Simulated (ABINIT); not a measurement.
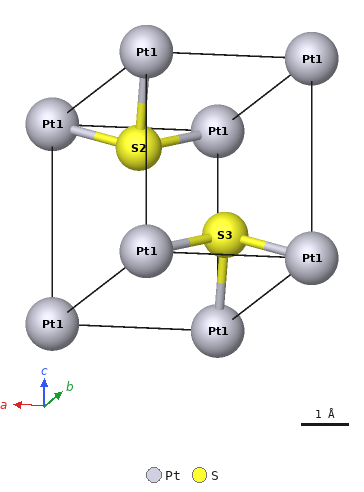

Fig. 1: The structure as given in the input (ball-and-stick view of the cell of the calculation, seen at an oblique angle; atoms are numbered from 1 in the order of the input). An atom can appear more than once, as a periodic image.

## GW calculation, with input and output: PtS2 (part 1 of 3)

PtS2 (P-3m1, 3 atoms in the cell), computed with Kohn-Sham DFT of a periodic cell, PBEsol, PseudoDojo NC SR PBEsol v0.4.1 standard, GW, no spin polarisation (ABINIT 10.8.3).

The structure derives from an entry of the Crystallography Open Database.

## The program's output
```
.Version 10.8.3 of ABINIT
 DATASET    1 : space group P-3 m 1 (#164); Bravais hP (primitive hexag.)
================================================================================
 Values of the parameters that define the memory need for DATASET  1.
     intxc =       0    ionmov =       0      iscf =       7    lmnmax =       8
     lnmax =       8     mgfft =      54  mpssoang =       4    mqgrid =    3001
     natom =       3  nloc_mem =       1    nspden =       1   nspinor =       1
    nsppol =       1      nsym =      12    n1xccc =    2501    ntypat =       2
    occopt =       1   xclevel =       2
       mpw =        4178          nfft =       86400          nkpt =           8
================================================================================
================================================================================

 DATASET    2 : space group P-3 m 1 (#164); Bravais hP (primitive hexag.)
================================================================================
 Values of the parameters that define the memory need for DATASET  2.
     intxc =       0    ionmov =       0      iscf =      -2    lmnmax =       8
     lnmax =       8     mgfft =      54  mpssoang =       4    mqgrid =    3001
     natom =       3  nloc_mem =       1    nspden =       1   nspinor =       1
    nsppol =       1      nsym =      12    n1xccc =    2501    ntypat =       2
    occopt =       1   xclevel =       2
       mpw =        4178          nfft =       86400          nkpt =           8
================================================================================
================================================================================

 DATASET    3 : space group P-3 m 1 (#164); Bravais hP (primitive hexag.)
================================================================================
 Values of the parameters that define the memory need for DATASET  3.
     intxc =       0    ionmov =       0      iscf =       7    lmnmax =       8
     lnmax =       8     mgfft =      45  mpssoang =       4    mqgrid =    3001
     natom =       3  nloc_mem =       1    nspden =       1   nspinor =       1
    nsppol =       1      nsym =      12    n1xccc =    2501    ntypat =       2
    occopt =       1   xclevel =       2
       mpw =        1964          nfft =       40500          nkpt =           8
================================================================================
================================================================================

 DATASET    4 : space group P-3 m 1 (#164); Bravais hP (primitive hexag.)
================================================================================
 Values of the parameters that define the memory need for DATASET  4.
     intxc =       0    ionmov =       0      iscf =       7    lmnmax =       8
     lnmax =       8     mgfft =      54  mpssoang =       4    mqgrid =    3001
     natom =       3  nloc_mem =       1    nspden =       1   nspinor =       1
    nsppol =       1      nsym =      12    n1xccc =    2501    ntypat =       2
    occopt =       1   xclevel =       2
       mpw =        4178          nfft =       86400          nkpt =           8
================================================================================
================================================================================

--------------------------------------------------------------------------------
------------- Echo of variables that govern the present computation ------------
--------------------------------------------------------------------------------
 -outvars: echo values of preprocessed input variables --------
            acell      1.8897261259E+00  1.8897261259E+00  1.8897261259E+00 Bohr
              amu      1.95080000E+02  3.20660000E+01
           diemac      6.00000000E+00
             ecut1     3.80000000E+01 Hartree
             ecut2     3.80000000E+01 Hartree
             ecut3     2.30000000E+01 Hartree
             ecut4     3.80000000E+01 Hartree
          ecuteps1     0.00000000E+00 Hartree
          ecuteps2     0.00000000E+00 Hartree
          ecuteps3     6.00000000E+00 Hartree
          ecuteps4     6.00000000E+00 Hartree
         ecutsigx1     0.00000000E+00 Hartree
         ecutsigx2     0.00000000E+00 Hartree
         ecutsigx3     0.00000000E+00 Hartree
         ecutsigx4     3.80000000E+01 Hartree
          ecutwfn1     0.00000000E+00 Hartree
          ecutwfn2     0.00000000E+00 Hartree
          ecutwfn3     2.30000000E+01 Hartree
          ecutwfn4     3.80000000E+01 Hartree
           getden1          0
           getden2          1
           getden3          0
           getden4          0
           getscr1          0
           getscr2          0
           getscr3          0
           getscr4          3
           getwfk1          0
           getwfk2          0
           getwfk3          2
           getwfk4          2
        gwcalctyp1          0
        gwcalctyp2          0
        gwcalctyp3          7
        gwcalctyp4          7
             iscf1          7
             iscf2         -2
             iscf3          7
             iscf4          7
              ixc     -116133
           jdtset        1    2    3    4
         kptrlatt        4    0    0      0    4    0      0    0    2
          kptrlen      1.90439040E+01
            natom           3
            nband1         15
            nband2         72
            nband3         66
            nband4         23
           nbdbuf1          0
           nbdbuf2          6
           nbdbuf3          0
           nbdbuf4          0
           ndtset           4
            ngfft1         40      40      54
            ngfft2         40      40      54
            ngfft3         30      30      45
            ngfft4         40      40      54
             nkpt           8
           npweps1          0
           npweps2          0
           npweps3        251
           npweps4        251
          npwsigx1          0
          npwsigx2          0
          npwsigx3          0
          npwsigx4       4131
            nstep1         80
            nstep2        120
            nstep3         80
            nstep4         80
             nsym          12
           ntypat           2
        optdriver1          0
        optdriver2          0
        optdriver3          3
        optdriver4          4
           prtden1          1
           prtden2          0
           prtden3          1
           prtden4          1
        prtebands           0
           prteig           0
            prtwf1          0
            prtwf2          1
            prtwf3          1
            prtwf4          1
            rprim      3.5432000000E+00  0.0000000000E+00  0.0000000000E+00
                      -1.7716000000E+00  3.0685012107E+00  0.0000000000E+00
                       0.0000000000E+00  0.0000000000E+00  5.0388000000E+00
          spgroup         164
           tolvrs1     1.00000000E-12
           tolvrs2     0.00000000E+00
           tolvrs3     0.00000000E+00
           tolvrs4     0.00000000E+00
           tolwfr1     0.00000000E+00
           tolwfr2     1.00000000E-12
           tolwfr3     0.00000000E+00
           tolwfr4     0.00000000E+00
            typat      1  2  2
           xangst      0.0000000000E+00  0.0000000000E+00  0.0000000000E+00
                       1.7716000000E+00  1.0228337369E+00  3.8949924000E+00
                      -3.0056425965E-16  2.0456674738E+00  1.1438076000E+00
            xcart      0.0000000000E+00  0.0000000000E+00  0.0000000000E+00
                       3.3478388047E+00  1.9328756351E+00  7.3604688985E+00
                      -5.6798413397E-16  3.8657512702E+00  2.1614831047E+00
             xred      0.0000000000E+00  0.0000000000E+00  0.0000000000E+00
                       6.6666666667E-01  3.3333333333E-01  7.7300000000E-01
                       3.3333333333E-01  6.6666666667E-01  2.2700000000E-01
            znucl       78.00000   16.00000

================================================================================

 chkinp: Checking input parameters for consistency, jdtset=   1.

 chkinp: Checking input parameters for consistency, jdtset=   2.

 chkinp: Checking input parameters for consistency, jdtset=   3.

 chkinp: Checking input parameters for consistency, jdtset=   4.

================================================================================
== DATASET  1 ==================================================================

--- !DatasetInfo
iteration_state: {dtset: 1, }
dimensions: {natom: 3, nkpt: 8, mband: 15, nsppol: 1, nspinor: 1, nspden: 1, mpw: 4178, }
cutoff_energies: {ecut:  38.0, pawecutdg:  -1.0, }
electrons: {nelect:   3.00000000E+01, charge:   0.00000000E+00, occopt:   1.00000000E+00, tsmear:   1.00000000E-02, }
meta: {optdriver: 0, ionmov: 0, optcell: 0, iscf: 7, paral_kgb: 0, }
...

 Real(R)+Recip(G) space primitive vectors, cartesian coordinates (Bohr,Bohr^-1):
 R(1)=  6.6956776  0.0000000  0.0000000  G(1)=  0.1493501  0.0862273  0.0000000
 R(2)= -3.3478388  5.7986269  0.0000000  G(2)=  0.0000000  0.1724546  0.0000000
 R(3)=  0.0000000  0.0000000  9.5219520  G(3)=  0.0000000  0.0000000  0.1050205
 Unit cell volume ucvol=  3.6969680E+02 bohr^3
 Angles (23,13,12)=  9.00000000E+01  9.00000000E+01  1.20000000E+02 degrees

 getcut: wavevector=  0.0000  0.0000  0.0000  ngfft=  40  40  54
         ecut(hartree)=     38.000   => boxcut(ratio)=   2.04367

--- Pseudopotential description ------------------------------------------------
- pspini: atom type   1  psp file is ./Pt.upf
  78.00000  18.00000  180301                  znucl, zion, pspdat
12 -116133 3 -1 1358                          pspcod,pspxc,lmax,lloc,mmax
     nproj     2     2     2     2

- pspini: atom type   2  psp file is ./S.upf
  16.00000   6.00000  180301                  znucl, zion, pspdat
12 -116133 2 -1 1146                          pspcod,pspxc,lmax,lloc,mmax
     nproj     2     2     2     0

   1.31929936E+03                                ecore*ucvol(ha*bohr**3)
--------------------------------------------------------------------------------

================================================================================

--- !BeginCycle
iteration_state: {dtset: 1, }
solver: {iscf: 7, nstep: 80, nline: 4, wfoptalg: 0, }
tolerances: {tolvrs: 1.00E-12, }
...

     iter   Etot(hartree)      deltaE(h)  residm     vres2
 ETOT  1  -151.68533825929    -1.517E+02 1.344E-01 4.038E+03
 ETOT  2  -150.87527640292     8.101E-01 2.421E-02 1.427E+04
 ETOT  3  -152.43524468708    -1.560E+00 1.637E-02 1.161E+03
 ETOT  4  -152.60876412216    -1.735E-01 5.577E-02 1.833E+02
 ETOT  5  -152.61894646921    -1.018E-02 4.780E-04 1.379E+02
 ETOT  6  -152.62891702364    -9.971E-03 1.518E-04 5.334E+01
 ETOT  7  -152.63456856170    -5.652E-03 3.801E-05 2.929E+00
 ETOT  8  -152.63486410270    -2.955E-04 8.524E-06 1.003E+00
 ETOT  9  -152.63498669900    -1.226E-04 1.834E-06 9.994E-02
 ETOT 10  -152.63500098382    -1.428E-05 1.094E-06 2.856E-03
 ETOT 11  -152.63500153518    -5.514E-07 5.785E-08 5.881E-05
 ETOT 12  -152.63500156896    -3.378E-08 2.516E-08 6.404E-05
 ETOT 13  -152.63500157859    -9.629E-09 1.518E-09 7.755E-06
 ETOT 14  -152.63500158052    -1.931E-09 9.351E-10 1.804E-06
 ETOT 15  -152.63500158087    -3.519E-10 7.183E-11 5.667E-08
 ETOT 16  -152.63500158091    -4.408E-11 4.995E-11 2.222E-08
 ETOT 17  -152.63500158093    -1.728E-11 4.857E-12 4.432E-10
 ETOT 18  -152.63500158094    -3.183E-12 2.010E-12 4.305E-09
 ETOT 19  -152.63500158095    -9.805E-12 4.177E-13 2.886E-10
 ETOT 20  -152.63500158094     8.839E-12 1.376E-13 1.474E-10
 ETOT 21  -152.63500158094    -3.979E-12 3.443E-14 1.485E-12
 ETOT 22  -152.63500158094     1.023E-12 1.301E-14 3.149E-14

 At SCF step   22       vres2   =  3.15E-14 < tolvrs=  1.00E-12 =>converged.

 Cartesian components of stress tensor (hartree/bohr^3)
  sigma(1 1)= -2.16699445E-04  sigma(3 2)=  0.00000000E+00
  sigma(2 2)= -2.16699445E-04  sigma(3 1)=  0.00000000E+00
  sigma(3 3)= -1.63947329E-04  sigma(2 1)=  0.00000000E+00

--- !ResultsGS
iteration_state: {dtset: 1, }
comment   : Summary of ground state results
lattice_vectors:
- [  6.6956776,   0.0000000,   0.0000000, ]
- [ -3.3478388,   5.7986269,   0.0000000, ]
- [  0.0000000,   0.0000000,   9.5219520, ]
lattice_lengths: [   6.69568,    6.69568,    9.52195, ]
lattice_angles: [ 90.000,  90.000, 120.000, ] # degrees, (23, 13, 12)
lattice_volume:   3.6969680E+02
convergence: {deltae:  1.023E-12, res2:  3.149E-14, residm:  1.301E-14, diffor: null, }
etotal    :  -1.52635002E+02
entropy   :   0.00000000E+00
fermie    :   2.77853884E-01
cartesian_stress_tensor: # hartree/bohr^3
- [ -2.16699445E-04,   0.00000000E+00,   0.00000000E+00, ]
- [  0.00000000E+00,  -2.16699445E-04,   0.00000000E+00, ]
- [  0.00000000E+00,   0.00000000E+00,  -1.63947329E-04, ]
pressure_GPa:   5.8582E+00
xred      :
- [  0.0000E+00,   0.0000E+00,   0.0000E+00, Pt]
- [  6.6667E-01,   3.3333E-01,   7.7300E-01,  S]
- [  3.3333E-01,   6.6667E-01,   2.2700E-01,  S]
cartesian_forces: # hartree/bohr
- [  2.68097857E-29,   1.54786370E-29,  -0.00000000E+00, ]
- [ -2.14478285E-28,  -2.16700918E-28,  -2.02026721E-02, ]
- [  1.87668500E-28,   2.01222281E-28,   2.02026721E-02, ]
force_length_stats: {min:   3.09572739E-29, max:   2.02026721E-02, mean:   1.34684481E-02, }
...

 Integrated electronic density in atomic spheres:
 ------------------------------------------------
 Atom  Sphere_radius  Integrated_density
    1        2.00000         14.46913819
    2        2.00000          3.90032440
    3        2.00000          3.90032440
================================================================================

 ----iterations are completed or convergence reached----

 Mean square residual over all n,k,spin=   15.476E-17; max=  13.010E-15
 reduced coordinates (array xred) for    3 atoms
       0.000000000000      0.000000000000      0.000000000000
       0.666666666667      0.333333333333      0.773000000000
       0.333333333333      0.666666666667      0.227000000000
 rms dE/dt=  9.0684E-02; max dE/dt=  1.9237E-01; dE/dt below (all hartree)
    1       0.000000000000      0.000000000000      0.000000000000
    2       0.000000000000      0.000000000000      0.192368873952
    3      -0.000000000000     -0.000000000000     -0.192368873952

 cartesian coordinates (angstrom) at end:
    1      0.00000000000000     0.00000000000000     0.00000000000000
    2      1.77160000000000     1.02283373690000     3.89499240000000
    3     -0.00000000000000     2.04566747380000     1.14380760000000

 cartesian forces (hartree/bohr) at end:
    1      0.00000000000000     0.00000000000000    -0.00000000000000
    2     -0.00000000000000    -0.00000000000000    -0.02020267208729
    3      0.00000000000000     0.00000000000000     0.02020267208729
 frms,max,avg= 9.5236310E-03 2.0202672E-02   0.000E+00  0.000E+00  0.000E+00 h/b

 cartesian forces (eV/Angstrom) at end:
    1      0.00000000000000     0.00000000000000    -0.00000000000000
    2     -0.00000000000000    -0.00000000000000    -1.03886316797900
    3      0.00000000000000     0.00000000000000     1.03886316797900
 frms,max,avg= 4.8972479E-01 1.0388632E+00   0.000E+00  0.000E+00  0.000E+00 e/A
 length scales=  1.889726125908  1.889726125908  1.889726125908 bohr
              =  1.000000000000  1.000000000000  1.000000000000 angstroms
 Fermi (or HOMO) energy (hartree) =   0.27785   Average Vxc (hartree)=  -0.41047
 Eigenvalues (hartree) for nkpt=   8  k points:
 kpt#   1, nband= 15, wtk=  0.03125, kpt=  0.0000  0.0000  0.0000 (reduced coord)
  -3.38021   -1.69542   -1.69542   -1.68974   -0.29024   -0.16904    0.02282    0.02282
   0.02717    0.13604    0.13604    0.21674    0.24098    0.24098    0.27785
 prteigrs : prtvol=0 or 1, do not print more k-points.

--- !EnergyTerms
iteration_state     : {dtset: 1, }
comment             : Components of total free energy in Hartree
kinetic             :  4.49841086971952E+01
hartree             :  4.46521041931080E+01
xc                  : -2.99701510149184E+01
Ewald energy        : -8.93083634650549E+01
psp_core            :  3.56859828570131E+00
local_psp           : -1.37564842985780E+02
non_local_psp       :  1.10035447088098E+01
total_energy        : -1.52635001580939E+02
total_energy_eV     : -4.15340998267486E+03
band_energy         : -1.54086753534918E+01
...

 Cartesian components of stress tensor (hartree/bohr^3)
  sigma(1 1)= -2.16699445E-04  sigma(3 2)=  0.00000000E+00
  sigma(2 2)= -2.16699445E-04  sigma(3 1)=  0.00000000E+00
  sigma(3 3)= -1.63947329E-04  sigma(2 1)=  0.00000000E+00

-Cartesian components of stress tensor (GPa)         [Pressure=  5.8582E+00 GPa]
- sigma(1 1)= -6.37551779E+00  sigma(3 2)=  0.00000000E+00
- sigma(2 2)= -6.37551779E+00  sigma(3 1)=  0.00000000E+00
- sigma(3 3)= -4.82349695E+00  sigma(2 1)=  0.00000000E+00

================================================================================
== DATASET  2 ==================================================================

--- !DatasetInfo
iteration_state: {dtset: 2, }
dimensions: {natom: 3, nkpt: 8, mband: 72, nsppol: 1, nspinor: 1, nspden: 1, mpw: 4178, }
cutoff_energies: {ecut:  38.0, pawecutdg:  -1.0, }
electrons: {nelect:   3.00000000E+01, charge:   0.00000000E+00, occopt:   1.00000000E+00, tsmear:   1.00000000E-02, }
meta: {optdriver: 0, ionmov: 0, optcell: 0, iscf: -2, paral_kgb: 0, }
...

 mkfilename : getden/=0, take file _DEN from output of DATASET   1.

 Real(R)+Recip(G) space primitive vectors, cartesian coordinates (Bohr,Bohr^-1):
 R(1)=  6.6956776  0.0000000  0.0000000  G(1)=  0.1493501  0.0862273  0.0000000
 R(2)= -3.3478388  5.7986269  0.0000000  G(2)=  0.0000000  0.1724546  0.0000000
 R(3)=  0.0000000  0.0000000  9.5219520  G(3)=  0.0000000  0.0000000  0.1050205
 Unit cell volume ucvol=  3.6969680E+02 bohr^3
 Angles (23,13,12)=  9.00000000E+01  9.00000000E+01  1.20000000E+02 degrees
```

The command was `abinit run.abi > log 2>&1`.
